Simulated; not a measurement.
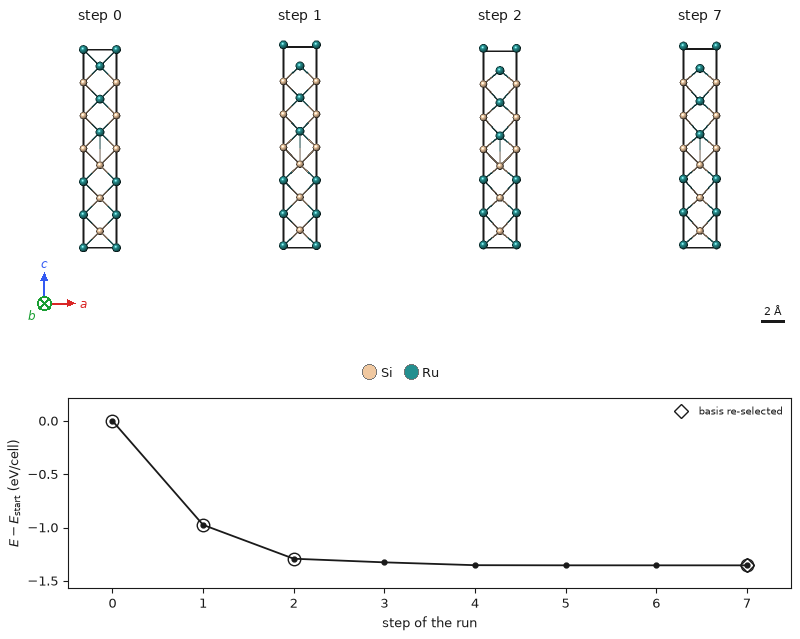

Frames of a relaxation of an interface cell of composition SiRu, marked on the history of the run. Style: ball-and-stick. Shown: the cell of the calculation, along the b axis.

Case: antiphase boundary on (0 0 1), species swapped.

The calculation used an electronic-structure code, DFT PBE, scalar-relativistic, plane waves, PAW.

Input file:
```yaml
crystal:
  lattice:
    - [2.9359697286, 0.0, 0.0]
    - [0.0, 2.9359697286, 0.0]
    - [0.0, 0.0, 17.6158183719]
  atoms:
    - { symbol: Si, position: [0.5, 0.5, 0.0833333333] }
    - { symbol: Ru, position: [0.0, 0.0, 0.0] }
    - { symbol: Si, position: [0.5, 0.5, 0.25] }
    - { symbol: Ru, position: [0.0, 0.0, 0.1666666667] }
    - { symbol: Si, position: [0.5, 0.5, 0.4166666667] }
    - { symbol: Ru, position: [0.0, 0.0, 0.3333333333] }
    - { symbol: Ru, position: [0.5, 0.5, 0.5833333333] }
    - { symbol: Si, position: [0.0, 0.0, 0.5] }
    - { symbol: Ru, position: [0.5, 0.5, 0.75] }
    - { symbol: Si, position: [0.0, 0.0, 0.6666666667] }
    - { symbol: Ru, position: [0.5, 0.5, 0.9166666667] }
    - { symbol: Si, position: [0.0, 0.0, 0.8333333333] }
basis:
  ecutwfc: 420
kpoints:
  mp_grid: { grid: [12, 12, 2] }
hamiltonian:
  xc: pbe
scf:
  occupations: { method: gaussian, width: 0.1 }
output:
  forces: true
  stress: true
  eigenvalues: true
  populations: true
  write_density: true
  write_potential: true
  elf: true
  volumetric_format: npy
relax:
  adjacent_minimum: "off"
  f_tol: 0.02
  max_steps: 45
  cell: { fix: [a, b, alpha, beta, gamma], stress_tol: 0.1 }
```

Command:
```bash
dft run input.yaml --threads 2 --pin off --max-ram 5120MiB --backend cpu --events-out ev --progress --plain --runs-dir out
```

### What happens along the run?

Over 6 accepted moves (7 points after the start) the energy falls by 1.355 eV per cell of the calculation. The largest force component goes from 5.1 to 0.013 eV/Å. Pressure: 6.59 GPa at the start and 6.05 GPa at the end. At 1 point the geometry stayed and the basis and grid were re-selected for the new cell (energy shift of 0.1 meV per cell of the calculation at most each time). The largest moves relative to the cell, 0.26 Å, are those of Ru2 and Ru11. Ru11 goes along −c. Largest moves by element: Ru 0.26 Å, Si 0.03 Å. The volume changes by +0.3 %, with a = b unchanged at 2.936 Å, c 17.616 → 17.666 Å (+0.3 %). Near-neighbour distances that change, for instance: Ru2–Ru11 2.543 → 2.874 Å, Ru2–Si12 2.936 → 3.231 Å, Ru6–Si8 2.936 → 2.712 Å, Ru11–Si12 2.543 → 2.420 Å. Among the angles between lasting bonds that change: Si12–Ru11–Si12 109.5° → 118.2°, Si12–Ru11–Si12 70.5° → 74.7°. Cost: 3.3 min on 2 threads of Arm Neoverse V1 (shared host), peak memory 0.74 GiB. Energy changes below include the shifts from bases selected anew. From step 0 to 1: Ru atoms move most (0.20 Å), volume +1.3 %, energy −0.975 eV per cell of the calculation. From step 1 to 2: Ru atoms move most (0.19 Å), volume −2.1 %, energy −0.317 eV per cell of the calculation. From step 2 to 7: Si atoms move most (0.03 Å), volume +1.1 %, energy −62.2 meV per cell of the calculation.

| step | E − E(0), meV/atom | largest force component, eV/Å | pressure, GPa | volume, Å³/atom | note |
| --- | --- | --- | --- | --- | --- |
| 0 | 0.00 | 5.0608 | 6.59 | 12.654 |  |
| 1 | -81.28 | 1.0839 | 1.54 | 12.817 |  |
| 2 | -107.71 | 0.6268 | 9.27 | 12.546 |  |
| 3 | -110.55 | 0.6037 | 6.87 | 12.665 |  |
| 4 | -112.77 | 0.0511 | 5.57 | 12.705 |  |
| 5 | -112.88 | 0.0353 | 6.16 | 12.687 |  |
| 6 | -112.89 | 0.0130 | 6.05 | 12.690 |  |
| 7 | -112.90 | 0.0130 | 6.05 | 12.690 | same geometry, new basis |
